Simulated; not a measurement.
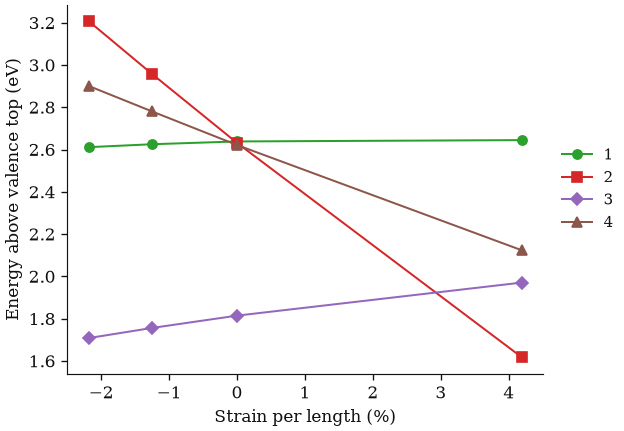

Lowest conduction level at each named k point, counted from the valence-band top at Γ. The names follow the standardised cell of this lattice; in reduced coordinates of the cell that was run, X is (−0.5, −0.5, 0), L is (0, 0, 0.5) and U is (−0.375, −0.375, 0.25). The curves are numbered.

System: zincblende AlAs, space group F-43m (No. 216), 2 atoms in the primitive cell, relaxed with r2SCAN; unstrained, cubic a = 5.678 Å. All lengths are scaled by the strain listed; symmetry fixes the atoms. Points keep the names and reduced coordinates of the unstrained primitive cell. Level of theory: r2SCAN, built-in PAW set, no spin polarisation, no spin-orbit coupling, 8×8×8 k mesh, 500 eV cutoff.

Which curve belongs to which k point: L, U, X and Γ?

1 is U; 2 is Γ; 3 is X; 4 is L. X rises by 0.26 eV, Γ falls by 1.59 eV, L falls by 0.78 eV and U rises by 0.03 eV.

Does the lowest of these conduction levels change place?

Going by straight lines between the points, the lowest is the one at X up to about +2.9 % and the one at Γ beyond. With the valence top at Γ, the lowest of these transitions turns from indirect to direct near +2.9 %.

Spin-orbit coupling is left out, which matters for As. The PAW data sets were made with another functional. LDA, GGA and most meta-GGA functionals understate gaps.

Timing: 4 timed runs behind this (r2SCAN single point; inputs of 2 atoms) took 1.9 to 3 s of wall time each, on 4 threads of Arm Neoverse V1. Launch command: `dft run input.yaml --threads 4 --pin off --max-ram 5529MiB --backend cpu --events-out ev --progress --plain --runs-dir out`. The hosts were shared, so the times are rough. The program was a development build.
